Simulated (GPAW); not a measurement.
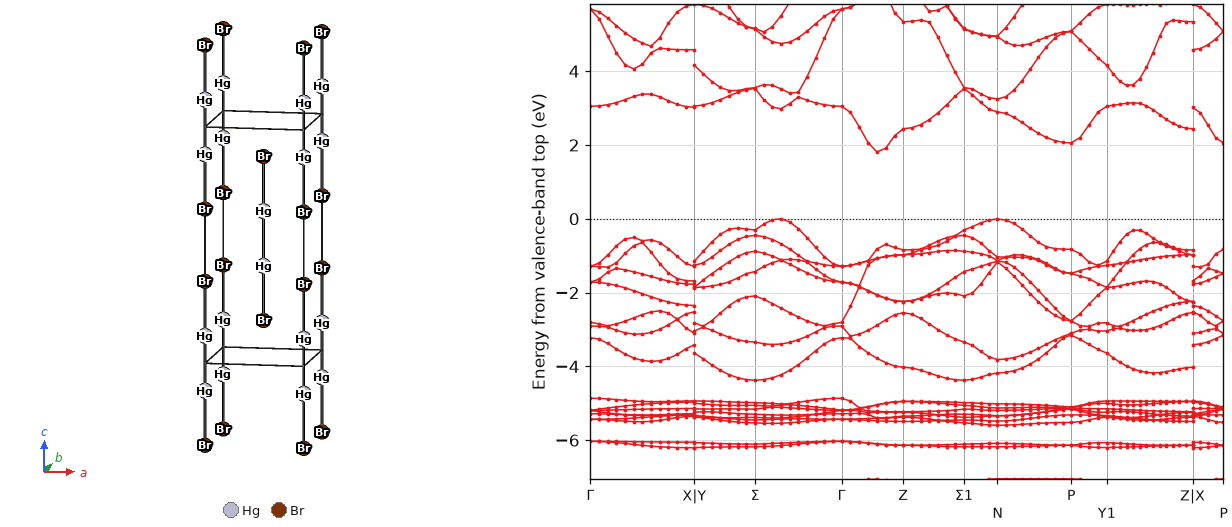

Band structure, beside the structure. Energies are counted from the top of the valence band.

Structure: HgBr, space group I4/mmm, 4 atoms in the primitive cell; a = 4.660 Å, c = 11.120 Å (tetragonal axes).

Computed with GPAW: LDA, the program's PAW data sets (release 1.2.1) made for this functional, no spin polarisation, no spin-orbit coupling, 5×5×5 k mesh, 600 eV cutoff, Fermi-Dirac smearing of 0.05 eV.

> Read off the fundamental gap and say whether it is direct.

The material is gapped. The gap along this path is 1.81 eV and indirect, from the valence-band top between Σ and Γ to the conduction-band bottom between Γ and Z; the smallest direct gap is 2.60 eV, between Γ and Z. At N the top valence band lies only 0.01 eV lower.

> What are the direct gaps at Σ, Y1 and Γ?

The direct gaps are 3.83 eV at Σ, 4.20 eV at Y1 and 4.34 eV at Γ.

Spin-orbit coupling is left out, which matters for Hg and Br. LDA, GGA and most meta-GGA functionals understate gaps. In reduced coordinates of the cell that was run, X is (0, 0, 0.5), Y is (−0.088, 0.088, 0.5), Σ is (−0.294, 0.294, 0.294), Z is (0.5, 0.5, −0.5), Σ1 is (0.294, 0.706, −0.294), N is (0, 0.5, 0), P is (0.25, 0.25, 0.25) and Y1 is (0.5, 0.5, −0.088).

The LDA band structure behind this (4 atoms in its input) took 6.2 min on one thread of Arm Neoverse V2. The host was shared with other jobs, which can slow a run.
